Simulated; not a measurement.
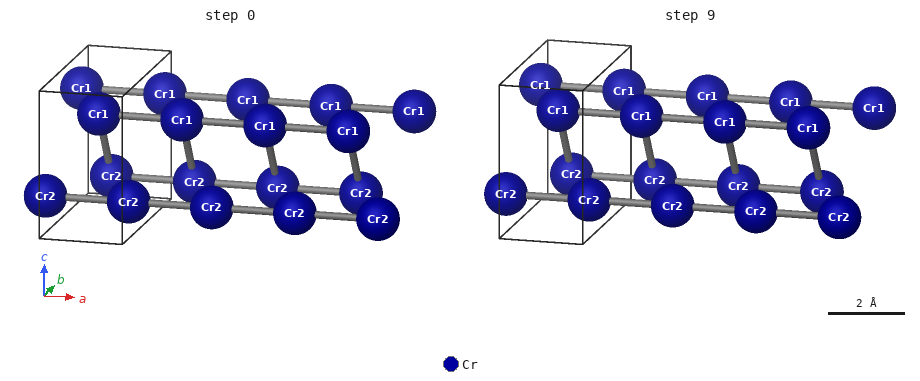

The structure of solid Cr (set up in Cmcm) before (left) and after (right) a relaxation, at one scale.

The picture is a ball-and-stick view of the conventional cell (2 times the calculation's cell), repeated 4 × 1 × 1 with one cell outlined, seen slightly off an axis. Lengths and directions refer to the drawn axes.

Theory: DFT PBE, scalar-relativistic, plane waves, PAW. Settings: plane-wave cutoff 420 eV; k-point mesh 20 × 20 × 10; occupations gaussian; smearing width 0.1 eV; no spin polarisation; cell and atoms relaxed; force threshold 0.005 eV/Å; at most 80 steps.

**Summarise the run.**

After 6 accepted moves (9 points after the start) the energy has fallen by 16.2 meV per atom. The largest force component goes from 0.16 to 0.00035 eV/Å. Pressure: 7.49 GPa at the start and −0.02 GPa at the end. The line search rejected the trial step at point 5 of the run, counted from 0. The SCF was repeated twice at an unchanged geometry on a basis and grid sized afresh for the cell, which shifted the energy by 0.4 meV per atom at most. The largest moves relative to the cell, 0.050 Å, are those of Cr1 and Cr2. Cr1 goes along −b. Cell: a 2.294 → 2.301 Å (+0.3 %), b 4.934 → 4.867 Å (−1.4 %), c 4.064 → 4.227 Å (+4.0 %). Volume +2.9 %. Some distances before and after: Cr1–Cr2 2.400 → 2.513 Å, Cr1–Cr1 2.721 → 2.692 Å, Cr1–Cr2 (another image) 2.619 → 2.635 Å, Cr1–Cr1 (another image) 2.294 → 2.301 Å. The space group stays Cmcm (No. 63).

Run time: the PBE cell relaxation behind this (2 atoms in its input) needed 70 s of wall time on 2 threads (processor not recorded). The program was a development build.
